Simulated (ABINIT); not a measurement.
**Geometry relaxation of MoW (part 1 of 4)**

- system: MoW (Cmmm, 2 atoms in the cell)
- method: Kohn-Sham DFT of a periodic cell, LDA, PseudoDojo NC SR LDA v0.4.1 standard, no spin polarisation (ABINIT 10.8.3)

The structure derives from a Materials Project entry.

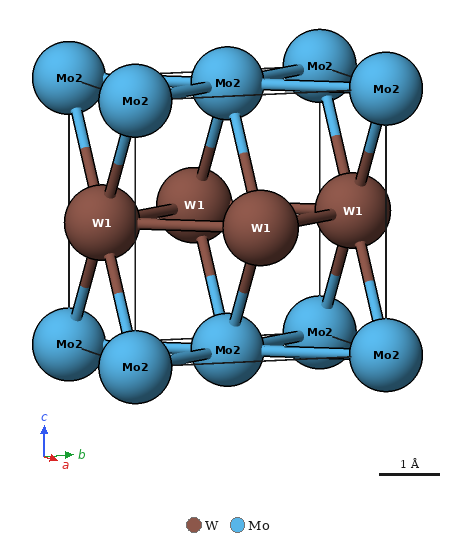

Fig. 1: The input geometry (ball-and-stick view of the cell 2 times as large as that of the calculation, set on its symmetry axes, seen slightly off an axis; atoms are numbered from 1 in the order of the input). An atom can appear more than once, as a periodic image.

Summary:

- outcome: converged
- space group (tolerance 0.01 Å): Cmmm (65)
- electrons treated: 28
- free energy: −3980.9035 eV
- Fermi energy: 18.781 eV
- gap on the k-point mesh: none (metallic)
- pressure: 0.00 GPa
- final volume: 30.47 Å³
- largest force (length of the vector) at the end: under 0.001 eV/Å
- final cell: a = 2.717 Å, b = 2.717 Å, c = 4.377 Å, α = 90.00°, β = 90.00°, γ = 109.34°
- hardware: 4 threads of AMD EPYC (Zen 5), 32 GiB of memory available, shared host
- wall time: 2.7 min (CPU time 11 min)
- peak memory: 0.32 GiB

Remarks:

Spin–orbit coupling is left out, which matters for W.

The input:
```
# Pseudopotentials
pp_dirpath "./"
pseudos "W.upf, Mo.upf"

# Structure
acell 3*1.0 Angstrom
rprim
     1.5792827000    -2.2342993900     0.0000000000
     1.5792827000     2.2342993900     0.0000000000
     0.0000000000     0.0000000000     4.4865940400
ntypat 2
znucl 74 42
natom 2
typat 1 2
chkprim 0
chksymtnons 0
tolsym 1.0e-6
xred
            1/2            1/2            1/2
            0.0            0.0            0.0

# Plane-wave basis
ecut 40.0
ecutsm 0.5

# k points
kptopt 1
ngkpt 8 8 4
nshiftk 1
shiftk 0.0 0.0 0.0

# Exchange and correlation
ixc 7

# Bands and occupations
nband 18
occopt 3
tsmear 0.00183747

# SCF cycle
nstep 80
tolvrs 1.0e-12

# Output
iomode 3
prteig 0
prtebands 0
prtwf 0
prtden 0

# Relaxation
ionmov 2
optcell 2
ntime 50
tolmxf 2.0e-5
dilatmx 1.08
```

Run as:
```bash
mpirun --bind-to none -np 4 abinit run.abi > log 2>&1
```

Output:
```
.Version 10.8.3 of ABINIT
 Symmetries : space group Cm m m (# 65); Bravais oC (1-face-center ortho.)
================================================================================
 Values of the parameters that define the memory need of the present run
     intxc =       0    ionmov =       2      iscf =       7    lmnmax =       8
     lnmax =       8     mgfft =      54  mpssoang =       4    mqgrid =    3001
     natom =       2  nloc_mem =       1    nspden =       1   nspinor =       1
    nsppol =       1      nsym =       8    n1xccc =    2501    ntypat =       2
    occopt =       3   xclevel =       1
       mpw =        3278          nfft =       55296          nkpt =          63
================================================================================
================================================================================

--------------------------------------------------------------------------------
------------- Echo of variables that govern the present computation ------------
--------------------------------------------------------------------------------
 -outvars: echo values of preprocessed input variables --------
            acell      1.8897261259E+00  1.8897261259E+00  1.8897261259E+00 Bohr
              amu      1.83850000E+02  9.59400000E+01
          chkprim           0
      chksymtnons           0
          dilatmx      1.08000000E+00
             ecut      4.00000000E+01 Hartree
           ecutsm      5.00000000E-01 Hartree
           ionmov           2
                       outvar_i_n : Printing only first  50 k-points.
              ixc           7
                       outvar_i_n : Printing only first  50 k-points.
         kptrlatt        8    0    0      0    8    0      0    0    4
          kptrlen      3.39137359E+01
            natom           2
            nband          18
            ngfft          32      32      54
             nkpt          63
            nstep          80
             nsym           8
            ntime          50
           ntypat           2
                       prtocc : prtvol=0, do not print more k-points.
           occopt           3
          optcell           2
           prtden           0
        prtebands           0
           prteig           0
            prtwf           0
            rprim      1.5792827000E+00 -2.2342993900E+00  0.0000000000E+00
                       1.5792827000E+00  2.2342993900E+00  0.0000000000E+00
                       0.0000000000E+00  0.0000000000E+00  4.4865940400E+00
          spgroup          65
           tolmxf      2.00000000E-05
           tolsym      1.00000000E-06
           tolvrs      1.00000000E-12
           tsmear      1.83747000E-03 Hartree
            typat      1  2
                       outvars : Printing only first  50 k-points.
           xangst      1.5792827000E+00 -1.3055173367E-17  2.2432970200E+00
                       0.0000000000E+00  0.0000000000E+00  0.0000000000E+00
            xcart      2.9844117784E+00 -2.4670702190E-17  4.2392169869E+00
                       0.0000000000E+00  0.0000000000E+00  0.0000000000E+00
             xred      5.0000000000E-01  5.0000000000E-01  5.0000000000E-01
                       0.0000000000E+00  0.0000000000E+00  0.0000000000E+00
            znucl       74.00000   42.00000

================================================================================

 chkinp: Checking input parameters for consistency.

================================================================================
== DATASET  1 ==================================================================

--- !DatasetInfo
iteration_state: {dtset: 1, }
dimensions: {natom: 2, nkpt: 63, mband: 18, nsppol: 1, nspinor: 1, nspden: 1, mpw: 3278, }
cutoff_energies: {ecut:  40.0, pawecutdg:  -1.0, }
electrons: {nelect:   2.80000000E+01, charge:   0.00000000E+00, occopt:   3.00000000E+00, tsmear:   1.83747000E-03, }
meta: {optdriver: 0, ionmov: 2, optcell: 2, iscf: 7, paral_kgb: 0, }
...

 Exchange-correlation functional for the present dataset will be:
  LDA: Perdew-Wang 92 LSD fit to Ceperley-Alder data - ixc=7
  J.P.Perdew and Y.Wang, PRB 45, 13244 (1992)

 Real(R)+Recip(G) space primitive vectors, cartesian coordinates (Bohr,Bohr^-1):
 R(1)=  2.9844118 -4.2222139  0.0000000  G(1)=  0.1675372 -0.1184213  0.0000000
 R(2)=  2.9844118  4.2222139  0.0000000  G(2)=  0.1675372  0.1184213  0.0000000
 R(3)=  0.0000000  0.0000000  8.4784340  G(3)=  0.0000000  0.0000000  0.1179463
 Unit cell volume ucvol=  2.1367053E+02 bohr^3
 Angles (23,13,12)=  9.00000000E+01  9.00000000E+01  1.09491928E+02 degrees

 getcut: wavevector=  0.0000  0.0000  0.0000  ngfft=  32  32  54
         ecut(hartree)=     46.656   => boxcut(ratio)=   2.01331

--- Pseudopotential description ------------------------------------------------
- pspini: atom type   1  psp file is ./W.upf
  74.00000  14.00000  180309                  znucl, zion, pspdat
12 -1012 3 -1 1380                            pspcod,pspxc,lmax,lloc,mmax
     nproj     2     2     2     2

- pspini: atom type   2  psp file is ./Mo.upf
  42.00000  14.00000  180309                  znucl, zion, pspdat
12 -1012 2 -1 1602                            pspcod,pspxc,lmax,lloc,mmax
     nproj     2     2     2     0

   7.60174224E+02                                ecore*ucvol(ha*bohr**3)
--------------------------------------------------------------------------------

================================================================================

=== [ionmov= 2] Broyden-Fletcher-Goldfarb-Shanno method (forces)
================================================================================

--- Iteration: ( 1/50) Internal Cycle: (1/1)
--------------------------------------------------------------------------------

---SELF-CONSISTENT-FIELD CONVERGENCE--------------------------------------------

--- !BeginCycle
iteration_state: {dtset: 1, itime: 1, icycle: 1, }
solver: {iscf: 7, nstep: 80, nline: 4, wfoptalg: 0, }
tolerances: {tolvrs: 1.00E-12, }
...

     iter   Etot(hartree)      deltaE(h)  residm     vres2
 ETOT  1  -146.08072979187    -1.461E+02 2.414E-01 1.473E+03
 ETOT  2  -144.99847590281     1.082E+00 1.258E-01 1.345E+04
 ETOT  3  -146.28523457397    -1.287E+00 1.049E-01 7.951E+01
 ETOT  4  -146.29297702594    -7.742E-03 1.368E-02 7.747E+00
 ETOT  5  -146.29380295233    -8.259E-04 1.907E-03 1.863E-02
 ETOT  6  -146.29380621644    -3.264E-06 3.787E-03 5.424E-04
 ETOT  7  -146.29380637174    -1.553E-07 4.772E-03 1.056E-04
 ETOT  8  -146.29380638968    -1.794E-08 1.009E-02 1.740E-07
 ETOT  9  -146.29380639037    -6.881E-10 2.383E-03 5.763E-09
 ETOT 10  -146.29380639045    -8.248E-11 2.756E-03 1.284E-08
 ETOT 11  -146.29380639047    -1.359E-11 4.200E-04 1.328E-11
 ETOT 12  -146.29380639047    -1.251E-12 5.087E-04 1.760E-11
 ETOT 13  -146.29380639047     1.080E-12 4.373E-04 1.903E-12
 ETOT 14  -146.29380639047    -2.046E-12 4.867E-04 4.431E-13

 At SCF step   14       vres2   =  4.43E-13 < tolvrs=  1.00E-12 =>converged.

 Cartesian components of stress tensor (hartree/bohr^3)
  sigma(1 1)=  3.17640111E-04  sigma(3 2)=  0.00000000E+00
  sigma(2 2)=  3.62201281E-04  sigma(3 1)=  0.00000000E+00
  sigma(3 3)=  4.38490336E-04  sigma(2 1)=  0.00000000E+00

--- !ResultsGS
iteration_state: {dtset: 1, itime: 1, icycle: 1, }
comment   : Summary of ground state results
lattice_vectors:
- [  2.9844118,  -4.2222139,   0.0000000, ]
- [  2.9844118,   4.2222139,   0.0000000, ]
- [  0.0000000,   0.0000000,   8.4784340, ]
lattice_lengths: [   5.17047,    5.17047,    8.47843, ]
lattice_angles: [ 90.000,  90.000, 109.492, ] # degrees, (23, 13, 12)
lattice_volume:   2.1367053E+02
convergence: {deltae: -2.046E-12, res2:  4.431E-13, residm:  4.867E-04, diffor: null, }
etotal    :  -1.46293806E+02
entropy   :   0.00000000E+00
fermie    :   6.59301790E-01
cartesian_stress_tensor: # hartree/bohr^3
- [  3.17640111E-04,   0.00000000E+00,   0.00000000E+00, ]
- [  0.00000000E+00,   3.62201281E-04,   0.00000000E+00, ]
- [  0.00000000E+00,   0.00000000E+00,   4.38490336E-04, ]
pressure_GPa:  -1.0967E+01
xred      :
- [  5.0000E-01,   5.0000E-01,   5.0000E-01,  W]
- [  0.0000E+00,   0.0000E+00,   0.0000E+00, Mo]
cartesian_forces: # hartree/bohr
- [ -0.00000000E+00,  -0.00000000E+00,  -0.00000000E+00, ]
- [ -0.00000000E+00,  -0.00000000E+00,  -0.00000000E+00, ]
force_length_stats: {min:   0.00000000E+00, max:   0.00000000E+00, mean:   0.00000000E+00, }
...

 Integrated electronic density in atomic spheres:
 ------------------------------------------------
 Atom  Sphere_radius  Integrated_density
    1        2.00000         10.18307460
    2        2.00000         10.52154729

---OUTPUT-----------------------------------------------------------------------

 Cartesian coordinates (xcart) [bohr]
  2.98441177838418E+00 -2.46707021903459E-17  4.23921698686507E+00
  0.00000000000000E+00  0.00000000000000E+00  0.00000000000000E+00
 Reduced coordinates (xred)
  5.00000000000000E-01  5.00000000000000E-01  5.00000000000000E-01
  0.00000000000000E+00  0.00000000000000E+00  0.00000000000000E+00
 Cartesian forces (fcart) [Ha/bohr]; max,rms= 0.00000E+00 0.00000E+00 (free atoms)
 -0.00000000000000E+00 -0.00000000000000E+00 -0.00000000000000E+00
 -0.00000000000000E+00 -0.00000000000000E+00 -0.00000000000000E+00
 Gradient of E wrt nuclear positions in reduced coordinates (gred)
  0.00000000000000E+00  0.00000000000000E+00  0.00000000000000E+00
  0.00000000000000E+00  0.00000000000000E+00  0.00000000000000E+00
 Scale of Primitive Cell (acell) [bohr]
  1.88972612590778E+00  1.88972612590778E+00  1.88972612590778E+00
 Real space primitive translations (rprimd) [bohr]
  2.98441177838418E+00 -4.22221393038282E+00  0.00000000000000E+00
  2.98441177838418E+00  4.22221393038282E+00  0.00000000000000E+00
  0.00000000000000E+00  0.00000000000000E+00  8.47843397373014E+00
 Unitary Cell Volume (ucvol) [Bohr^3]=  2.13670525294485E+02
 Angles (23,13,12)= [degrees]
  9.00000000000000E+01  9.00000000000000E+01  1.09491928026373E+02
 Lengths [Bohr]
  5.17047426614590E+00  5.17047426614590E+00  8.47843397373014E+00
 Stress tensor in cartesian coordinates (strten) [Ha/bohr^3]
  3.17640110543471E-04  0.00000000000000E+00  0.00000000000000E+00
  0.00000000000000E+00  3.62201280925265E-04  0.00000000000000E+00
  0.00000000000000E+00  0.00000000000000E+00  4.38490336498100E-04
 Total energy (etotal) [Ha]= -1.46293806390468E+02

--- Iteration: ( 2/50) Internal Cycle: (1/1)
--------------------------------------------------------------------------------

---SELF-CONSISTENT-FIELD CONVERGENCE--------------------------------------------

--- !BeginCycle
iteration_state: {dtset: 1, itime: 2, icycle: 1, }
solver: {iscf: 7, nstep: 80, nline: 4, wfoptalg: 0, }
tolerances: {tolvrs: 1.00E-12, }
...

     iter   Etot(hartree)      deltaE(h)  residm     vres2
 ETOT  1  -146.28578055567    -1.463E+02 1.657E-01 6.031E+01
 ETOT  2  -146.26935797907     1.642E-02 1.027E-01 2.741E+02
 ETOT  3  -146.29150024056    -2.214E-02 5.448E-02 4.335E+01
 ETOT  4  -146.29536363435    -3.863E-03 8.451E-03 9.329E-03
 ETOT  5  -146.29536611441    -2.480E-06 3.848E-03 3.061E-05
 ETOT  6  -146.29536614477    -3.036E-08 1.459E-03 2.485E-04
 ETOT  7  -146.29536617039    -2.562E-08 1.529E-04 4.033E-06
 ETOT  8  -146.29536617091    -5.188E-10 1.491E-03 2.473E-08
 ETOT  9  -146.29536617092    -1.694E-11 2.103E-04 1.362E-10
 ETOT 10  -146.29536617092    -1.990E-12 9.546E-04 1.513E-10
 ETOT 11  -146.29536617093    -1.819E-12 1.281E-04 2.449E-11
 ETOT 12  -146.29536617092     3.467E-12 5.345E-04 5.490E-14

 At SCF step   12       vres2   =  5.49E-14 < tolvrs=  1.00E-12 =>converged.

 Cartesian components of stress tensor (hartree/bohr^3)
  sigma(1 1)= -6.09925253E-06  sigma(3 2)=  0.00000000E+00
  sigma(2 2)=  2.69543267E-05  sigma(3 1)=  0.00000000E+00
  sigma(3 3)=  1.11222235E-04  sigma(2 1)=  0.00000000E+00

--- !ResultsGS
iteration_state: {dtset: 1, itime: 2, icycle: 1, }
comment   : Summary of ground state results
lattice_vectors:
- [  2.9559727,  -4.1763352,   0.0000000, ]
- [  2.9559727,   4.1763352,   0.0000000, ]
- [  0.0000000,   0.0000000,   8.3669026, ]
lattice_lengths: [   5.11660,    5.11660,    8.36690, ]
lattice_angles: [ 90.000,  90.000, 109.419, ] # degrees, (23, 13, 12)
lattice_volume:   2.0658105E+02
convergence: {deltae:  3.467E-12, res2:  5.490E-14, residm:  5.345E-04, diffor: null, }
etotal    :  -1.46295366E+02
entropy   :   0.00000000E+00
fermie    :   6.86524466E-01
cartesian_stress_tensor: # hartree/bohr^3
- [ -6.09925253E-06,   0.00000000E+00,   0.00000000E+00, ]
- [  0.00000000E+00,   2.69543267E-05,   0.00000000E+00, ]
- [  0.00000000E+00,   0.00000000E+00,   1.11222235E-04, ]
pressure_GPa:  -1.2953E+00
xred      :
- [  5.0000E-01,   5.0000E-01,   5.0000E-01,  W]
- [  0.0000E+00,   0.0000E+00,   0.0000E+00, Mo]
cartesian_forces: # hartree/bohr
- [ -0.00000000E+00,  -0.00000000E+00,  -0.00000000E+00, ]
- [ -0.00000000E+00,  -0.00000000E+00,  -0.00000000E+00, ]
force_length_stats: {min:   0.00000000E+00, max:   0.00000000E+00, mean:   0.00000000E+00, }
...

 Integrated electronic density in atomic spheres:
```
